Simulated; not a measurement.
A series of calculations on Rh

**1. Scan**

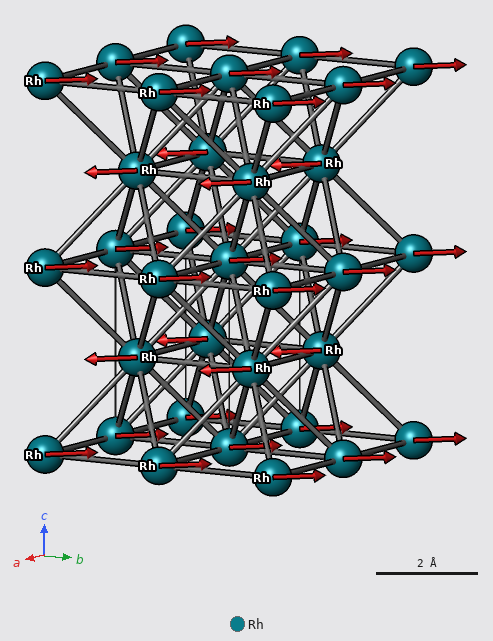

A scan of crystalline Rh (Fm-3m): a normal mode of wave vector (0, 1/2, 1/2) of the primitive cell, folded into a doubled cell, (one arbitrary combination within a set of 2 degenerate modes) is frozen in with the cell fixed, the amplitude being the largest displacement of an atom. The picture shows the reference cell. The red arrows give the direction of positive displacement. The picture is a ball-and-stick view of the cell of the calculation, repeated 2 × 2 × 2 with one cell outlined, seen from a free direction.

Method: DFT PBEsol, scalar-relativistic, plane waves, PAW. Settings: plane-wave cutoff 420 eV; k-point mesh 22 × 22 × 16; occupations gaussian; smearing width 0.15 eV; no spin polarisation. Energies (free energies at the smearing named) are counted from the relaxed crystal.

```
CELL_PARAMETERS angstrom
0.00000 -1.89000 -1.89000
0.00000 1.89000 -1.89000
3.77999 0.00000 0.00000
ATOMIC_POSITIONS crystal
Rh 0.50000 0.50000 0.50000
Rh 0.00000 0.00000 0.00000
```

Predict the energy profile (the amplitude: −0.3000, −0.2250, −0.1500, −0.0750, 0.0000, 0.0375, 0.0750, 0.1125, 0.1500, 0.1875, 0.2250, 0.2625, 0.3000 Å).

| largest displacement (Å) | E − E(ref) (meV/cell) |
| --- | --- |
| −0.3000 | 1292 |
| −0.2250 | 730 |
| −0.1500 | 318 |
| −0.0750 | 78 |
| 0.0000 | 0 |
| 0.0375 | 19 |
| 0.0750 | 78 |
| 0.1125 | 177 |
| 0.1500 | 318 |
| 0.1875 | 503 |
| 0.2250 | 730 |
| 0.2625 | 995 |
| 0.3000 | 1292 |

Points that are alike by symmetry were computed once.

The harmonic wavenumber of the mode is 190 cm⁻¹, a stable vibration. The lowest computed point lies at the amplitude 0.00 Å (0 meV/cell). The end points stand at 1292 meV/cell (−0.30 Å) and 1292 meV/cell (0.30 Å). The well is symmetric. At the highest point the shortest interatomic distance is 2.29 Å, against 2.67 Å in the reference.

**2. Scan**

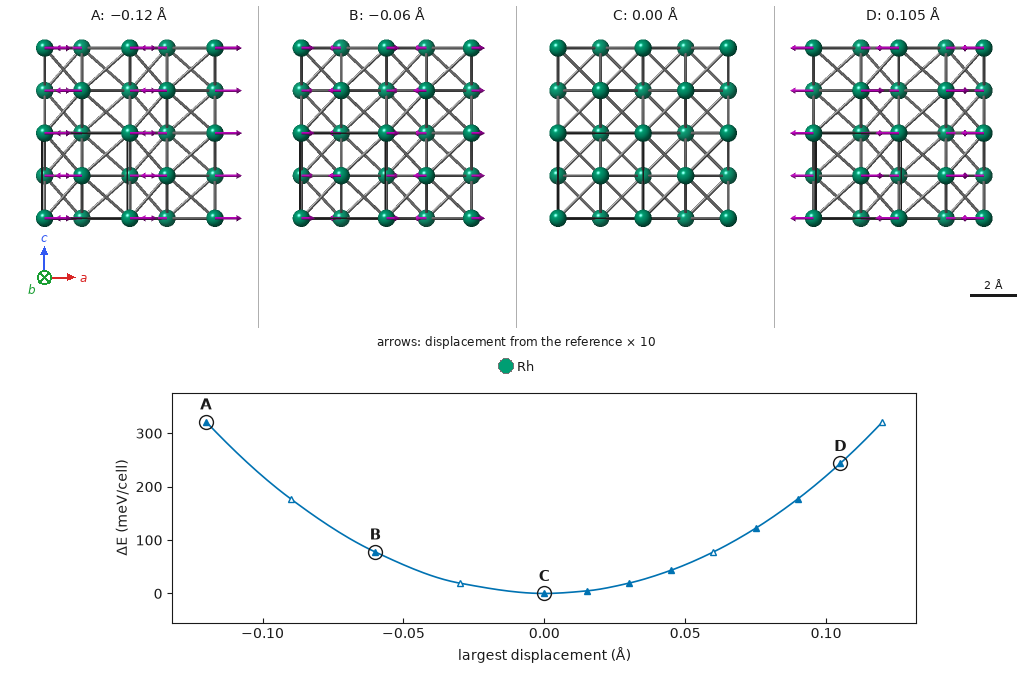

Solid Rh (Fm-3m): a normal mode of wave vector (0, 1/2, 1/2) of the primitive cell, folded into a doubled cell, is frozen in with the cell fixed, the amplitude being the largest displacement of an atom. The lettered frames are marked on the plot. Hollow markers are points alike by symmetry, not computed again. A ball-and-stick model of the conventional cell (2 times the calculation's cell), repeated 2 × 2 × 2 with one cell outlined, seen along the b axis. Purple arrows: displacements from the reference. Lengths and directions refer to the drawn axes.

The calculation used DFT PBEsol, scalar-relativistic, plane waves, PAW. Set-up: plane-wave cutoff 420 eV; k-point mesh 22 × 22 × 16; occupations gaussian; smearing width 0.15 eV; no spin polarisation. Energies (free energies at the smearing named) are counted from the relaxed crystal.

Q: Read off the main features of the energy profile.

A: The harmonic wavenumber of the mode is 238 cm⁻¹, a stable vibration. Of the computed points the lowest is at the amplitude 0.00 Å, 0 meV/cell. The end points stand at 321 meV/cell (−0.12 Å) and 321 meV/cell (0.12 Å). The well is symmetric. At the highest point the shortest interatomic distance is 2.51 Å, against 2.67 Å in the reference. The distortion takes the space group from Fm-3m to P4/nmm.

**3. Energy map**

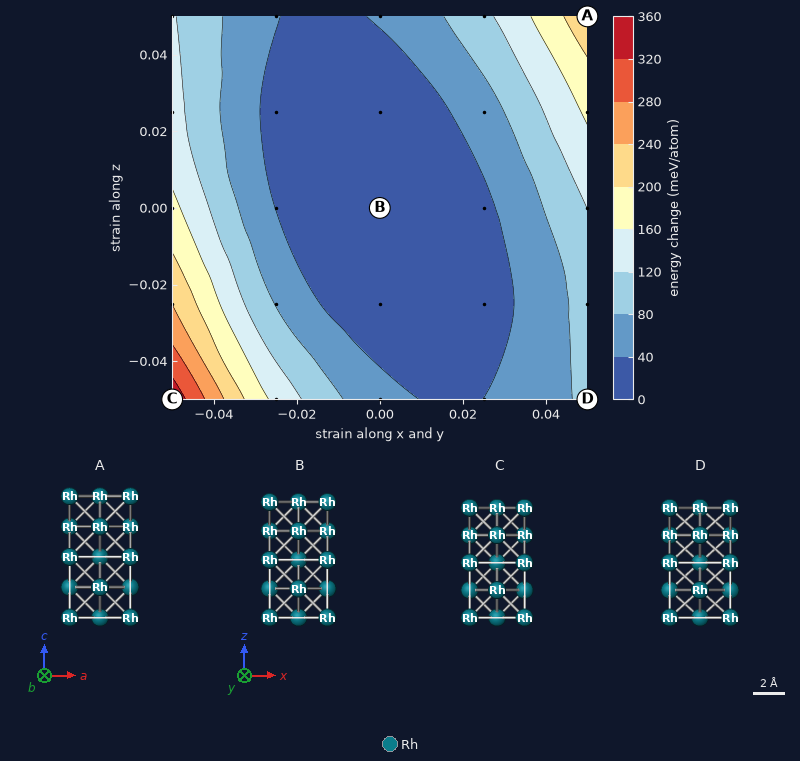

A scan of a crystal of Rh (Fm-3m): the cell is strained equally along x and y and separately along z, with the atoms kept at their fractional coordinates. x, y and z are the Cartesian axes of the input. The map is interpolated between the computed points (dots). The lettered frames are marked on it. The picture is a ball-and-stick view of the conventional cell (4 times the calculation's cell), repeated 1 × 2 × 2 with one cell outlined, seen along the b axis. Lengths and directions refer to the drawn axes.

Level of theory: DFT PBEsol, scalar-relativistic, plane waves, PAW. (plane-wave cutoff 420 eV; k-point mesh 28 × 28 × 28; occupations gaussian; smearing width 0.15 eV; no spin polarisation). Energies (free energies at the smearing named) are counted from the relaxed crystal.

What does the map show?

In pairs of (strain along x and y; strain along z): the lowest computed point lies at (0.000, 0.000) (0 meV/atom), the highest at (−0.050, −0.050) (346 meV/atom). The valley is tilted: raising the in-plane strain is made harder by raising the strain along z (cross term 0.52 of the geometric mean of the two curvatures). Over the ranges scanned the energy rises more along the first axis, the in-plane strain. The pressure runs from −29.5 GPa at (0.050, 0.050) to 67.1 GPa at (−0.050, −0.050). The frames lie at A (0.050, 0.050): 228 meV/atom, B (0.000, 0.000): 0 meV/atom, C (−0.050, −0.050): 346 meV/atom, D (0.050, −0.050): 87 meV/atom.

**4. One mode**

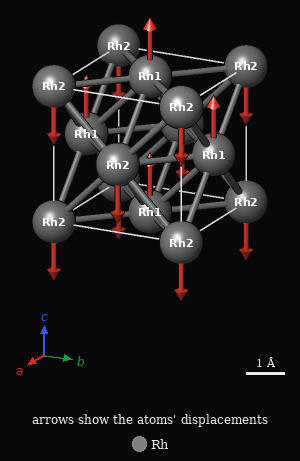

One vibrational mode of crystalline Rh at the zone centre of a doubled cell. The red arrows give the relative displacements of the atoms. Style: ball-and-stick. Shown: the conventional cell (2 times the calculation's cell), slightly off an axis. Lengths and directions refer to the drawn axes.

The calculation used an electronic-structure code, DFT PBEsol, scalar-relativistic, plane waves, PAW. Set-up: plane-wave cutoff 420 eV; k-point mesh 22 × 22 × 16; occupations gaussian; smearing width 0.15 eV; no spin polarisation.

### What mode is this, and where does it lie in the spectrum?

This is a doubly degenerate mode (one member of the set is drawn) at 23.6 meV, the lowest level (the three translations aside). All motion is along c; atoms of one kind move against one another, with no net shift of their sublattice. It changes sign from one half of the doubled cell to the other: it belongs to the zone boundary, q = (0, 1/2, 1/2) in the reciprocal vectors of the undoubled cell.

Wall-clock times, where recorded: PBEsol single point (42 runs), 2.6 to 18 s each on 1 to 2 threads; PBEsol phonon run, 52 s on 2 threads. They ran on Arm Neoverse V2 or Intel Xeon at 2.5 GHz (Skylake/Cascade Lake). Launch command of the longest: `dft run input.yaml --threads 2 --pin off --max-ram 5120MiB --backend cpu --events-out ev --progress --plain --runs-dir out`. The times give a sense of scale, and aren't a controlled comparison. The hosts were shared, so the times are rough. The program was a development build.
